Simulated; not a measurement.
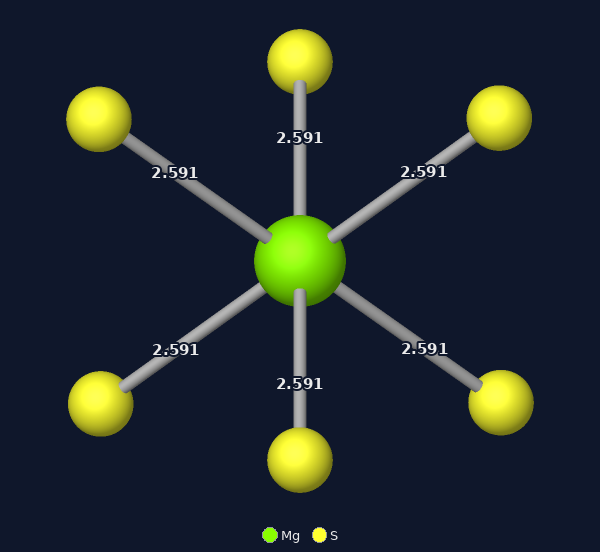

The surroundings of site Mg1 (at 0.000, 0.000, 0.000) in MgS (Fm-3m), with bond lengths in Å.

The cell is taken from the end point of a relaxation with DFT PBEsol, scalar-relativistic, plane waves, PAW.

```xyz
8
Lattice="5.1819 0.0000 0.0000 0.0000 5.1819 0.0000 0.0000 0.0000 5.1819" Properties=species:S:1:pos:R:3 pbc="T T T"
Mg    0.0000    0.0000    0.0000
S     2.5910    0.0000    0.0000
Mg    0.0000    2.5910    2.5910
S     2.5910    2.5910    2.5910
Mg    2.5910    0.0000    2.5910
S     0.0000    0.0000    2.5910
Mg    2.5910    2.5910    0.0000
S     0.0000    2.5910    0.0000
```

Bond valence s = exp((R0 − d)/b), R0 fitted to published crystal structures with b = 0.37 Å; R0 in Å: Mg2+–S 2.186.

Calculate the bond-valence sum of Mg1 from the bonds drawn.

6 × 0.335 = 2.01 v.u., against a formal valence of 2: a close match.

And over the whole structure?

```tsv
site	x, y, z	formal valence	bond-valence sum	difference
Mg1	0.000, 0.000, 0.000	+2	2.02	0.02
S1	0.500, 0.000, 0.000	−2	2.02	0.02
```

These sums include all anions within 5 Å. The global instability index (root mean square of the differences over all atoms) is 0.02 v.u.: little strain.

Cost: a run of the PBEsol cell relaxation behind this (2 atoms in its input) took 7 s on one thread of Arm Neoverse N1. Launch command: `dft run input.yaml --threads 1 --pin off --max-ram 1331MiB --backend cpu --events-out ev --progress --plain --runs-dir out`. The host was shared, and the program was a development build.
